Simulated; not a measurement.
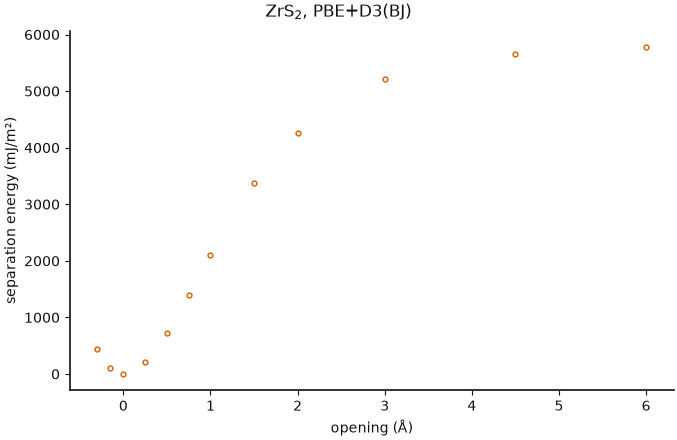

The plot gives the computed separation energy against opening for ZrS₂, space group P-3m1 (No. 164).

Starting cell:
```
CELL_PARAMETERS angstrom
1.81500 -3.14367 0.00000
0.00000 0.00000 -5.85000
10.89000 6.28734 0.00000
ATOMIC_POSITIONS crystal
Zr 0.00000 0.00000 0.95835
Zr 0.50000 0.00000 0.20835
Zr 0.00000 0.00000 0.45835
Zr 0.50000 0.00000 0.70835
S 0.50000 0.75080 0.04168
S 0.00000 0.75080 0.29168
S 0.50000 0.75080 0.54168
S 0.00000 0.75080 0.79168
S 0.00000 0.24920 0.12502
S 0.50000 0.24920 0.37502
S 0.00000 0.24920 0.62502
S 0.50000 0.24920 0.87502
```

Computed with an electronic-structure code: rigid opening of a crystal across a plane by lengthening cell vector c along the normal, one cut a cell, unrelaxed, by plane-wave density functional theory with PAW datasets, free energies less that of the undisturbed cell; scalar-relativistic. Level: PBE with D3(BJ), no spin polarisation.

wave cutoff 420 eV; k mesh 7×5×2; occupations Gaussian; smearing width 0.05 eV; k shift (0, 0, 0) (mesh steps); start as given; height of the cut 0 (fraction of cell vector c).

From this curve and the settings, what does the calculation give for the traction and gap on the k mesh at the same points?

The traction goes from −31.53 GPa at opening −0.30 Å to 0.49 GPa at 6.00 Å, not monotonically, with a high of 28.61 GPa at 0.75 Å. The gap on the k mesh is closed at 6 of the 12 points and is largest, 0.842 eV, at 0.00 Å.

```tsv
opening (Å)	traction (GPa)	gap on the k mesh (eV)
-0.30	-31.53	0.599
-0.15	-14.09	0.752
0.00	-0.46	0.842
0.25	15.47	0.636
0.50	24.76	0.313
0.75	28.61	0.040
1.00	28.09	0.000
1.50	21.47	0.000
2.00	14.48	0.000
3.00	5.65	0.000
4.50	1.34	0.000
6.00	0.49	0.000
```

Limits of the calculation: gap closes along the scan on a mesh chosen for the insulator; no spin polarisation, a magnetic state may lie lower; odd k mesh can miss points on the zone edge; reference crystal is not relaxed.

Cost: 12 of the runs behind this (PBE+D3(BJ) single point; inputs of 12 atoms) took 6.3 to 24 s of wall time each (median 12 s), on 2 threads of Intel Xeon 6975P-C (Granite Rapids). Launch command: `dft run input.yaml --threads 2 --pin off --max-ram 5120MiB --backend cpu --events-out ev --progress --plain --runs-dir out`. The hosts were shared with other jobs. The program was a development build.
